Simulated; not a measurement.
Run report: AlN, geometry relaxation (part 1 of 3)

AlN (slab, 48 atoms in the cell), computed with DFT PBE+D3(BJ), scalar-relativistic, plane waves, PAW, no spin polarisation.

The structure derives from an entry of the Crystallography Open Database. The input holds or restrains some coordinates. It belongs to a series of runs on one base structure; here: clean slab, lower planes held.

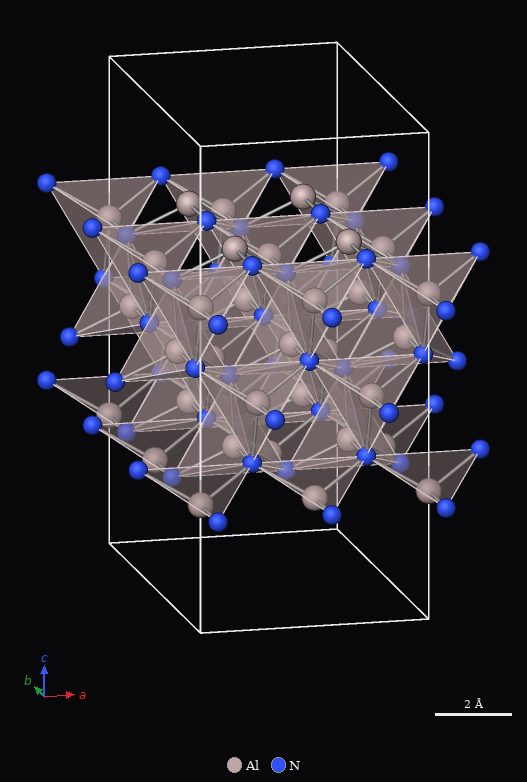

The structure as given in the input (polyhedral view of the cell of the calculation, with the vacuum cut short, seen slightly off an axis; polyhedra are completed across the faces of the cell). An atom can appear more than once, as a periodic image.

Results in brief

```csv
quantity,value
outcome,converged under the restraints of the input
electrons treated,192
free energy,−22173.0168 eV
"vacuum level above the Fermi level, top face",4.58 eV
"vacuum level above the Fermi level, bottom face",4.20 eV
Fermi energy,0.284 eV
gap on the k-point mesh,1.49 eV
final volume,1379.88 Å³
vacuum level above the Fermi level (upper face),4.58 eV
"largest force (length of the vector) at the end, held atoms and coordinates included",2.609 eV/Å
hardware,"4 threads of Intel Xeon @ 2.50GHz (Skylake/Cascade Lake), 32 GiB of memory available, shared host"
wall time,2.5 min (CPU time 8.2 min)
peak memory,3.1 GiB
```

Warnings of the run: the exchange-correlation potential is rough where the density is thin.

Input
```yaml
crystal:
  lattice:
    - [6.2188310381, 0.0, 0.0]
    - [0.0, 9.95756912, 0.0]
    - [0.0, 0.0, 22.2832766044]
  atoms:
    - { symbol: Al, position: [0.5, 0.9992212452, 0.359013629] }
    - { symbol: Al, position: [0.5, 0.4992212452, 0.359013629] }
    - { symbol: Al, position: [0.0, 0.9992212452, 0.359013629] }
    - { symbol: Al, position: [0.0, 0.4992212452, 0.359013629] }
    - { symbol: "N", position: [0.5, 0.3082787548, 0.359013629] }
    - { symbol: "N", position: [0.5, 0.8082787548, 0.359013629] }
    - { symbol: "N", position: [0.0, 0.3082787548, 0.359013629] }
    - { symbol: "N", position: [0.0, 0.8082787548, 0.359013629] }
    - { symbol: Al, position: [0.75, 0.2492212452, 0.3992954493] }
    - { symbol: Al, position: [0.75, 0.7492212452, 0.3992954493] }
    - { symbol: Al, position: [0.25, 0.2492212452, 0.3992954493] }
    - { symbol: Al, position: [0.25, 0.7492212452, 0.3992954493] }
    - { symbol: "N", position: [0.75, 0.0582787548, 0.3992954493] }
    - { symbol: "N", position: [0.75, 0.5582787548, 0.3992954493] }
    - { symbol: "N", position: [0.25, 0.0582787548, 0.3992954493] }
    - { symbol: "N", position: [0.25, 0.5582787548, 0.3992954493] }
    - { symbol: Al, position: [0.75, 0.9992212452, 0.4798590899] }
    - { symbol: Al, position: [0.75, 0.4992212452, 0.4798590899] }
    - { symbol: Al, position: [0.25, 0.9992212452, 0.4798590899] }
    - { symbol: Al, position: [0.25, 0.4992212452, 0.4798590899] }
    - { symbol: "N", position: [0.75, 0.3082787548, 0.4798590899] }
    - { symbol: "N", position: [0.75, 0.8082787548, 0.4798590899] }
    - { symbol: "N", position: [0.25, 0.3082787548, 0.4798590899] }
    - { symbol: "N", position: [0.25, 0.8082787548, 0.4798590899] }
    - { symbol: Al, position: [0.0, 0.2492212452, 0.5201409101] }
    - { symbol: Al, position: [0.0, 0.7492212452, 0.5201409101] }
    - { symbol: Al, position: [0.5, 0.2492212452, 0.5201409101] }
    - { symbol: Al, position: [0.5, 0.7492212452, 0.5201409101] }
    - { symbol: "N", position: [0.0, 0.0582787548, 0.5201409101] }
    - { symbol: "N", position: [0.0, 0.5582787548, 0.5201409101] }
    - { symbol: "N", position: [0.5, 0.0582787548, 0.5201409101] }
    - { symbol: "N", position: [0.5, 0.5582787548, 0.5201409101] }
    - { symbol: Al, position: [0.0, 0.9992212452, 0.6007045507] }
    - { symbol: Al, position: [0.0, 0.4992212452, 0.6007045507] }
    - { symbol: Al, position: [0.5, 0.9992212452, 0.6007045507] }
    - { symbol: Al, position: [0.5, 0.4992212452, 0.6007045507] }
    - { symbol: "N", position: [0.0, 0.3082787548, 0.6007045507] }
    - { symbol: "N", position: [0.0, 0.8082787548, 0.6007045507] }
    - { symbol: "N", position: [0.5, 0.3082787548, 0.6007045507] }
    - { symbol: "N", position: [0.5, 0.8082787548, 0.6007045507] }
    - { symbol: Al, position: [0.25, 0.2492212452, 0.640986371] }
    - { symbol: Al, position: [0.25, 0.7492212452, 0.640986371] }
    - { symbol: Al, position: [0.75, 0.2492212452, 0.640986371] }
    - { symbol: Al, position: [0.75, 0.7492212452, 0.640986371] }
    - { symbol: "N", position: [0.25, 0.0582787548, 0.640986371] }
    - { symbol: "N", position: [0.25, 0.5582787548, 0.640986371] }
    - { symbol: "N", position: [0.75, 0.0582787548, 0.640986371] }
    - { symbol: "N", position: [0.75, 0.5582787548, 0.640986371] }
basis:
  ecutwfc: 420
kpoints:
  mp_grid: { grid: [3, 2, 1] }
hamiltonian:
  xc: pbe
  dispersion: d3bj
scf:
  occupations: { method: gaussian, width: 0.05 }
output:
  forces: true
  eigenvalues: true
  write_density: true
  write_potential: true
  elf: true
  volumetric_format: npy
relax:
  adjacent_minimum: "off"
  f_tol: 0.03
  max_steps: 70
  constraints:
    - { sites: [0, 1, 2, 3, 4, 5, 6, 7, 8, 9, 10, 11, 12, 13, 14, 15, 16, 17, 18, 19, 20, 21, 22, 23] }
efield:
  axis: 3
  dipole_correction: true
  ramp_width: 0.04
```

Command:
```bash
dft run input.yaml --threads 4 --pin off --max-ram 10240MiB --backend cpu --events-out ev --progress --plain --runs-dir out
```

The program's output
```
Engine: dft, x86_64-unknown-linux-gnu
Pseudopotentials: kind: paw
Pseudopotential: Al, paw, valence charge 3, recommended cutoff 420 eV (normal), Al.paw
Pseudopotential: N, paw, valence charge 5, recommended cutoff 420 eV (normal), N.paw
Functional definition: PBE
  parameter kappa = 0.804
  parameter beta = 0.06672455060314922
  exchange = pbe_x(kappa = kappa, mu = beta*pi^2/3)
  correlation = pbe_c(beta = beta)
Crystal: 48 atoms, lattice volume = 1379.879 Å³
Basis set: ecut = 420 eV, 27043 PW (Γ), exchange–correlation on 90×144×300 points (8 copies of the dense FFT grid, shifted against one another)
Bands: 144, of which v1, the nominal top of the filled ones, is band 96 counted from 1 (95 counted from 0)
Symmetry: 8 space group operations
k-points: 4 of 6
Non-local potential: Al, projectors of the file, l = 0: 2, l = 1: 2, l = 2: 1
Non-local potential: N, projectors of the file, l = 0: 2, l = 1: 2, l = 2: 1
PAW form: soft (Blöchl's): semilocal exchange-correlation on the pseudo side does not see the compensation charge
PAW one-centre angular grid: Al, 110 points (default); XC on 64 Gauss nodes
PAW one-centre angular grid: N, 110 points (default); XC on 64 Gauss nodes
Initial density: superposition of atomic densities (neutral atoms: chi_scale 0, normalization atom), corrected by the library's trained network
Initial wavefunctions: pseudopotential atomic-orbital guess
Functional: x = pbe(κ = 0.804, μ = 0.2195149727645171), c = pbe(β = 0.06672455060314922)
SCF iter   1: F=—  HF=-22171.072373 eV  |F-HF|=—  |Δ(HF+E_count)|=         —  Δρ=1.67e-3  dr2=3.30e-2  ethr=1.77e-3  p=0.000 e·Å  D=9.42e-14 V/Å  ΔV_dip=-0.00 eV  dr2_dipole=2.59e-8  V_vac-E_F(+/−)=4.26/4.26 eV  ⟨swp⟩=11.5  Hψ=3910  notcnv=0  defer=80
efield: sawtooth ramp at fractional position 0.9800 (placed from the atoms, in the widest stretch of the axis that holds none; the zero of the levels goes with the place), width 0.0400; the density the first Hamiltonian is built on has a dipole p = 0.000 e·Å; the dipole correction subtracts the counter field D = 9.42e-14 V/Å, which shifts the + side's vacuum level by -0.00 eV against the − side's; the planar-averaged density in the ramp window peaks in size at 5.3e-6 e/Å³
preconditioner: auto → Resta (q_TF=auto, 1.964 Å⁻¹)  ε∞=2.5  [insulator: Δε(μ)=1.224 eV  Ē_g=11.204 eV  σ=0.050 eV  W_gap=1.00  n_scr=160 (ndim 8)  ℏωp=13.9 eV  f_vac=0.550  D(μ)=0.00/eV (n_scr^D=0)  ε∞_Penn≈2.5  vacuum switching on, ρ_ref=9.1e-3 e/Å³]
SCF iter   2: F=—  HF=-22171.076364 eV  |F-HF|=—  |Δ(HF+E_count)|=   3.99e-3  Δρ=9.36e-4  dr2=1.18e-2  ethr=1.72e-5  p=0.000 e·Å  D=1.59e-5 V/Å  ΔV_dip=-0.00 eV  dr2_dipole=4.61e-8  V_vac-E_F(+/−)=4.31/4.31 eV  ⟨swp⟩=2.0  Hψ=1048  notcnv=0  defer=140
SCF iter   3: F=—  HF=-22171.075775 eV  |F-HF|=—  |Δ(HF+E_count)|=   5.89e-4  Δρ=4.70e-4  dr2=2.40e-3  ethr=6.14e-6  p=-0.000 e·Å  D=-1.91e-6 V/Å  ΔV_dip=0.00 eV  dr2_dipole=5.49e-12  V_vac-E_F(+/−)=4.30/4.30 eV  ⟨swp⟩=2.0  Hψ=736  notcnv=0  defer=140
SCF iter   4: F=—  HF=-22171.077582 eV  |F-HF|=—  |Δ(HF+E_count)|=   1.81e-3  Δρ=2.12e-4  dr2=5.39e-4  ethr=1.25e-6  p=-0.000 e·Å  D=-7.25e-6 V/Å  ΔV_dip=0.00 eV  dr2_dipole=5.81e-9  V_vac-E_F(+/−)=4.31/4.31 eV  ⟨swp⟩=2.0  Hψ=678  notcnv=0  defer=140
SCF iter   5: F=—  HF=-22171.078013 eV  |F-HF|=—  |Δ(HF+E_count)|=   4.32e-4  Δρ=5.50e-5  dr2=4.13e-5  ethr=2.81e-7  p=-0.000 e·Å  D=-3.27e-7 V/Å  ΔV_dip=0.00 eV  dr2_dipole=8.26e-11  V_vac-E_F(+/−)=4.31/4.31 eV  ⟨swp⟩=2.0  Hψ=734  notcnv=0  defer=140
SCF iter   6: F=-22171.078058 eV  HF=-22171.078057 eV  |F-HF|=1.53e-6  |Δ(HF+E_count)|=   4.36e-5  Δρ=1.42e-5  dr2=2.52e-6  ethr=1.17e-8  p=0.000 e·Å  D=1.21e-6 V/Å  ΔV_dip=-0.00 eV  dr2_dipole=9.73e-11  V_vac-E_F(+/−)=4.31/4.31 eV  ⟨swp⟩=33.5  Hψ=7983  notcnv=0
SCF 1 converged in 6 iterations: F = -22171.078058 eV  dr2 = 2.52e-6
  greatest PAW one-centre occupation: 0.792 electrons in one spin orbital (limit 2), on the N atom at site 15 (counted from 0), in its partial waves of l = 0
relax step   1: F+E_penalty+E_count = -22171.07805840 eV  Δ(F+E_penalty+E_count) = +0.000e0 eV  max|allowed force component| = 1.864e0 eV/Å  Δτ_max = 0.0000 Å  (6 SCF iters, dr2 threshold 2.25e-5 eV, accepted)
Initial density: handed on by an earlier stage of this run
Initial wavefunctions: those handed on with the density
iter 1 solved again at ethr=1.72e-4 eV; its pass at ethr=3.10e-3 eV (dr2=3.31e-1 eV) is discarded
SCF iter   1: F=—  HF=-22172.469432 eV  |F-HF|=—  |Δ(HF+E_count)|=         —  Δρ=4.54e-3  dr2=3.36e-1  ethr=1.72e-4  p=0.000 e·Å  D=1.21e-6 V/Å  ΔV_dip=-0.00 eV  dr2_dipole=2.26e-3  V_vac-E_F(+/−)=4.23/4.23 eV  ⟨swp⟩=2.0  Hψ=2128  notcnv=0  defer=160
efield: sawtooth ramp at fractional position 0.9800 (handed on by an earlier solve), width 0.0400; the density the first Hamiltonian is built on has a dipole p = 0.000 e·Å; the dipole correction subtracts the counter field D = 1.21e-6 V/Å, which shifts the + side's vacuum level by -0.00 eV against the − side's; the planar-averaged density in the ramp window peaks in size at 1.1e-7 e/Å³
preconditioner: auto → Resta (q_TF=auto, 1.964 Å⁻¹)  ε∞=2.5  [insulator: Δε(μ)=1.441 eV  Ē_g=11.326 eV  σ=0.050 eV  W_gap=1.00  n_scr=160 (ndim 8)  ℏωp=13.9 eV  f_vac=0.559  D(μ)=0.00/eV (n_scr^D=0)  ε∞_Penn≈2.5  vacuum switching on, ρ_ref=9.3e-3 e/Å³]
SCF iter   2: F=—  HF=-22172.413494 eV  |F-HF|=—  |Δ(HF+E_count)|=   5.59e-2  Δρ=2.31e-3  dr2=7.94e-2  ethr=1.72e-4  p=-0.048 e·Å  D=-6.23e-3 V/Å  ΔV_dip=0.14 eV  dr2_dipole=7.50e-5  V_vac-E_F(+/−)=4.36/4.22 eV  ⟨swp⟩=2.8  Hψ=773  notcnv=0  defer=160
SCF iter   3: F=—  HF=-22172.406082 eV  |F-HF|=—  |Δ(HF+E_count)|=   7.41e-3  Δρ=1.13e-3  dr2=2.01e-2  ethr=4.14e-5  p=-0.061 e·Å  D=-7.94e-3 V/Å  ΔV_dip=0.18 eV  dr2_dipole=8.27e-4  V_vac-E_F(+/−)=4.40/4.23 eV  ⟨swp⟩=2.0  Hψ=1016  notcnv=0  defer=160
SCF iter   4: F=—  HF=-22172.407708 eV  |F-HF|=—  |Δ(HF+E_count)|=   1.63e-3  Δρ=5.71e-4  dr2=5.20e-3  ethr=1.04e-5  p=-0.098 e·Å  D=-1.29e-2 V/Å  ΔV_dip=0.29 eV  dr2_dipole=7.55e-8  V_vac-E_F(+/−)=4.51/4.23 eV  ⟨swp⟩=2.2  Hψ=856  notcnv=0  defer=160
SCF iter   5: F=—  HF=-22172.408004 eV  |F-HF|=—  |Δ(HF+E_count)|=   2.96e-4  Δρ=1.35e-4  dr2=3.79e-4  ethr=2.71e-6  p=-0.109 e·Å  D=-1.43e-2 V/Å  ΔV_dip=0.32 eV  dr2_dipole=4.56e-6  V_vac-E_F(+/−)=4.55/4.23 eV  ⟨swp⟩=2.0  Hψ=752  notcnv=0  defer=160
SCF iter   6: F=—  HF=-22172.408201 eV  |F-HF|=—  |Δ(HF+E_count)|=   1.97e-4  Δρ=4.22e-5  dr2=3.46e-5  ethr=1.97e-7  p=-0.114 e·Å  D=-1.50e-2 V/Å  ΔV_dip=0.33 eV  dr2_dipole=2.17e-6  V_vac-E_F(+/−)=4.56/4.23 eV  ⟨swp⟩=2.0  Hψ=759  notcnv=0  defer=160
SCF iter   7: F=-22172.408220 eV  HF=-22172.408220 eV  |F-HF|=6.75e-7  |Δ(HF+E_count)|=   1.88e-5  Δρ=1.61e-5  dr2=3.32e-6  ethr=1.80e-8  p=-0.117 e·Å  D=-1.53e-2 V/Å  ΔV_dip=0.34 eV  dr2_dipole=1.26e-16  V_vac-E_F(+/−)=4.57/4.23 eV  ⟨swp⟩=29.5  Hψ=7439  notcnv=0
SCF 2 converged in 7 iterations: F = -22172.408220 eV  dr2 = 3.32e-6
[... from here on the iterations of each SCF are left out, up to the last one ...]
relax step   2: F+E_penalty+E_count = -22172.40822050 eV  Δ(F+E_penalty+E_count) = -1.330e0 eV  max|allowed force component| = 1.109e0 eV/Å  Δτ_max = 0.1703 Å  (7 SCF iters, dr2 threshold 1.00e-4 eV, accepted)
efield: sawtooth ramp at fractional position 0.9800 (handed on by an earlier solve), width 0.0400; the density the first Hamiltonian is built on has a dipole p = -0.117 e·Å; the dipole correction subtracts the counter field D = -1.53e-2 V/Å, which shifts the + side's vacuum level by +0.34 eV against the − side's; the planar-averaged density in the ramp window peaks in size at 1.5e-7 e/Å³
preconditioner: auto → Resta (q_TF=auto, 1.964 Å⁻¹)  ε∞=2.5  [insulator: Δε(μ)=1.479 eV  Ē_g=11.457 eV  σ=0.050 eV  W_gap=1.00  n_scr=160 (ndim 8)  ℏωp=13.9 eV  f_vac=0.562  D(μ)=0.00/eV (n_scr^D=0)  ε∞_Penn≈2.5  vacuum switching on, ρ_ref=9.5e-3 e/Å³]
SCF 3 converged in 6 iterations: F = -22172.907180 eV  dr2 = 3.03e-5
relax step   3: F+E_penalty+E_count = -22172.90718037 eV  Δ(F+E_penalty+E_count) = -4.990e-1 eV  max|allowed force component| = 1.016e0 eV/Å  Δτ_max = 0.1154 Å  (6 SCF iters, dr2 threshold 7.68e-5 eV, accepted)
efield: sawtooth ramp at fractional position 0.9800 (handed on by an earlier solve), width 0.0400; the density the first Hamiltonian is built on has a dipole p = -0.147 e·Å; the dipole correction subtracts the counter field D = -1.93e-2 V/Å, which shifts the + side's vacuum level by +0.43 eV against the − side's; the planar-averaged density in the ramp window peaks in size at 1.1e-7 e/Å³
preconditioner: auto → Resta (q_TF=auto, 1.964 Å⁻¹)  ε∞=2.5  [insulator: Δε(μ)=1.498 eV  Ē_g=11.438 eV  σ=0.050 eV  W_gap=1.00  n_scr=160 (ndim 8)  ℏωp=13.9 eV  f_vac=0.562  D(μ)=0.00/eV (n_scr^D=0)  ε∞_Penn≈2.5  vacuum switching on, ρ_ref=9.5e-3 e/Å³]
SCF 4 converged in 5 iterations: F = -22173.012748 eV  dr2 = 5.35e-5
relax step   4: F+E_penalty+E_count = -22173.01274786 eV  Δ(F+E_penalty+E_count) = -1.056e-1 eV  max|allowed force component| = 7.816e-2 eV/Å  Δτ_max = 0.0390 Å  (5 SCF iters, dr2 threshold 1.00e-4 eV, accepted)
efield: sawtooth ramp at fractional position 0.9800 (handed on by an earlier solve), width 0.0400; the density the first Hamiltonian is built on has a dipole p = -0.143 e·Å; the dipole correction subtracts the counter field D = -1.87e-2 V/Å, which shifts the + side's vacuum level by +0.42 eV against the − side's; the planar-averaged density in the ramp window peaks in size at 1.4e-7 e/Å³
preconditioner: auto → Resta (q_TF=auto, 1.964 Å⁻¹)  ε∞=2.5  [insulator: Δε(μ)=1.495 eV  Ē_g=11.429 eV  σ=0.050 eV  W_gap=1.00  n_scr=160 (ndim 8)  ℏωp=13.9 eV  f_vac=0.561  D(μ)=0.00/eV (n_scr^D=0)  ε∞_Penn≈2.5  vacuum switching on, ρ_ref=9.5e-3 e/Å³]
SCF 5 converged in 7 iterations: F = -22173.015579 eV  dr2 = 2.30e-8
relax step   5: F+E_penalty+E_count = -22173.01557934 eV  Δ(F+E_penalty+E_count) = -2.831e-3 eV  max|allowed force component| = 7.831e-2 eV/Å  Δτ_max = 0.0098 Å  (7 SCF iters, accepted)
SCF iter   1: F=—  HF=-22173.018947 eV  |F-HF|=—  |Δ(HF+E_count)|=         —  Δρ=1.78e-4  dr2=6.27e-4  ethr=4.52e-6  p=-0.123 e·Å  D=-1.62e-2 V/Å  ΔV_dip=0.36 eV  dr2_dipole=4.96e-5  V_vac-E_F(+/−)=4.56/4.20 eV  ⟨swp⟩=2.0  Hψ=1106  notcnv=0  defer=124
efield: sawtooth ramp at fractional position 0.9800 (handed on by an earlier solve), width 0.0400; the density the first Hamiltonian is built on has a dipole p = -0.123 e·Å; the dipole correction subtracts the counter field D = -1.62e-2 V/Å, which shifts the + side's vacuum level by +0.36 eV against the − side's; the planar-averaged density in the ramp window peaks in size at 1.4e-7 e/Å³
preconditioner: auto → Resta (q_TF=auto, 1.964 Å⁻¹)  ε∞=2.5  [insulator: Δε(μ)=1.494 eV  Ē_g=11.423 eV  σ=0.050 eV  W_gap=1.00  n_scr=160 (ndim 8)  ℏωp=13.9 eV  f_vac=0.562  D(μ)=0.00/eV (n_scr^D=0)  ε∞_Penn≈2.5  vacuum switching on, ρ_ref=9.5e-3 e/Å³]
SCF iter   2: F=—  HF=-22173.018772 eV  |F-HF|=—  |Δ(HF+E_count)|=   1.74e-4  Δρ=7.87e-5  dr2=8.52e-5  ethr=3.27e-7  p=-0.129 e·Å  D=-1.70e-2 V/Å  ΔV_dip=0.38 eV  dr2_dipole=2.92e-7  V_vac-E_F(+/−)=4.58/4.20 eV  ⟨swp⟩=2.5  Hψ=1019  notcnv=0  defer=124
SCF iter   3: F=—  HF=-22173.016763 eV  |F-HF|=—  |Δ(HF+E_count)|=   2.01e-3  Δρ=3.67e-5  dr2=1.72e-5  ethr=4.44e-8  p=-0.130 e·Å  D=-1.70e-2 V/Å  ΔV_dip=0.38 eV  dr2_dipole=7.79e-7  V_vac-E_F(+/−)=4.58/4.20 eV  ⟨swp⟩=2.0  Hψ=782  notcnv=0  defer=124
SCF iter   4: F=—  HF=-22173.016762 eV  |F-HF|=—  |Δ(HF+E_count)|=   1.34e-6  Δρ=1.55e-5  dr2=3.57e-6  ethr=8.94e-9  p=-0.131 e·Å  D=-1.71e-2 V/Å  ΔV_dip=0.38 eV  dr2_dipole=7.57e-8  V_vac-E_F(+/−)=4.58/4.20 eV  ⟨swp⟩=2.0  Hψ=785  notcnv=0  defer=124
SCF iter   5: F=—  HF=-22173.016762 eV  |F-HF|=—  |Δ(HF+E_count)|=   1.62e-7  Δρ=4.92e-6  dr2=4.01e-7  ethr=1.86e-9  p=-0.131 e·Å  D=-1.72e-2 V/Å  ΔV_dip=0.38 eV  dr2_dipole=1.88e-8  V_vac-E_F(+/−)=4.58/4.20 eV  ⟨swp⟩=2.0  Hψ=767  notcnv=0  defer=124
SCF iter   6: F=-22173.016762 eV  HF=-22173.016762 eV  |F-HF|=1.13e-8  |Δ(HF+E_count)|=   4.21e-8  Δρ=1.50e-6  dr2=2.81e-8  ethr=5.21e-11  p=-0.131 e·Å  D=-1.72e-2 V/Å  ΔV_dip=0.38 eV  dr2_dipole=9.09e-10  V_vac-E_F(+/−)=4.58/4.20 eV  ⟨swp⟩=20.0  Hψ=4983  notcnv=0
SCF 6 converged in 6 iterations: F = -22173.016762 eV  dr2 = 2.81e-8
relax step   6: F+E_penalty+E_count = -22173.01676196 eV  Δ(F+E_penalty+E_count) = -1.183e-3 eV  max|allowed force component| = 3.342e-3 eV/Å  Δτ_max = 0.0051 Å  (6 SCF iters, accepted)
```
